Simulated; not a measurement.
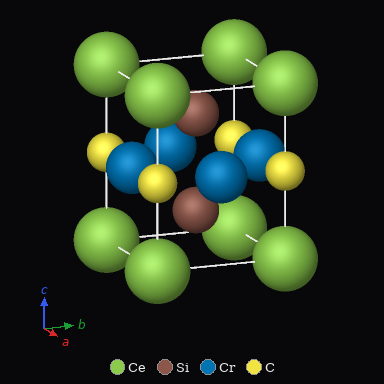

The figure gives a spheres-only picture of the atoms, viewed slightly off an axis. The box is the simulation cell; atoms on or close to its faces, edges and corners are drawn wherever they repeat.

```xyz
6
Lattice="4.0214 0.0000 0.0000 0.0000 4.0214 0.0000 0.0000 0.0000 5.2967" Properties=species:S:1:pos:R:3 pbc="T T T"
Ce    0.0000    0.0000    0.0000
Si    2.0107    2.0107    1.1865
Si    2.0107    2.0107    4.1103
Cr    0.0000    2.0107    2.6484
Cr    2.0107    0.0000    2.6484
C     0.0000    0.0000    2.6484
```

Level of theory: DFT, PAW plane waves, r2SCAN. Settings were 500 eV cutoff, Brillouin-zone sampling on a 6×6×5 mesh, Fermi-Dirac smearing of 0.1 eV, no spin polarisation (a spin-restricted run, not always the ground state).

State the Bader charges by element.

Ce +1.52 e; Cr +0.73 e; Si -0.75 e; C -1.47 e.

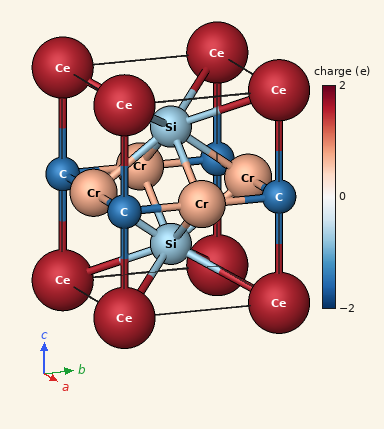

The atoms coloured by those charges.

Shown is a structure as deposited in the Crystallography Open Database, scaled to 100.6 % of the listed volume, as it stood before any relaxation. The program was used for an electronic-structure calculation on it.

At this level of theory the cell isn't at rest (stretched, at -6 GPa and force components up to 0.6 eV/Å), so its distances can differ from those at equilibrium, the more so the softer the solid.

The run behind this (6 atoms in its input) took 93 s of wall time on one thread (processor not recorded). The program was a development build.
